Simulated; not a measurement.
Start from this file.

```
Cr
1.0
     3.54466    0.00000    0.00000
     0.00000    3.54466    0.00000
     0.00000    0.00000    3.54466
Cr
4
Direct
  0.00000 0.00000 0.00000
  0.00000 0.50000 0.50000
  0.50000 0.00000 0.50000
  0.50000 0.50000 0.00000
```

Question: Work out the structure from the coordinates.

Answer: The element is chromium. Its lattice is face-centred cubic, its space group Fm-3m (No. 225). Among the common structure types it is face-centred cubic (Cu type). The cell holds four atoms. Each Cr atom is coordinated by twelve Cr in a cuboctahedral arrangement at 2.51 Å. The bonds build a three-dimensional framework.

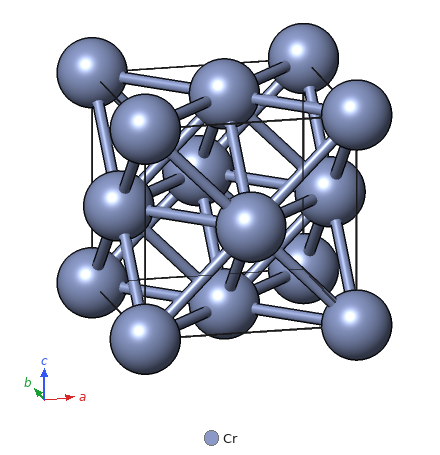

An orthographic ball-and-stick view of the structure, slightly off an axis. The wireframe shows the conventional unit cell. Colours: chromium light blue.

Origin of the cell: a structure as deposited in the Crystallography Open Database. A relaxation with DFT, LDA, PAW with the program's default frozen-core files, scalar-relativistic gave the geometry drawn.

Timing: the run behind this took 21 s of wall time on one thread of Arm Neoverse V1. Command: `dft run input.yaml --threads 1 --pin off --max-ram 3072MiB --backend cpu --events-out ev --progress --plain --runs-dir out`. The host was shared, and the program was a development build.
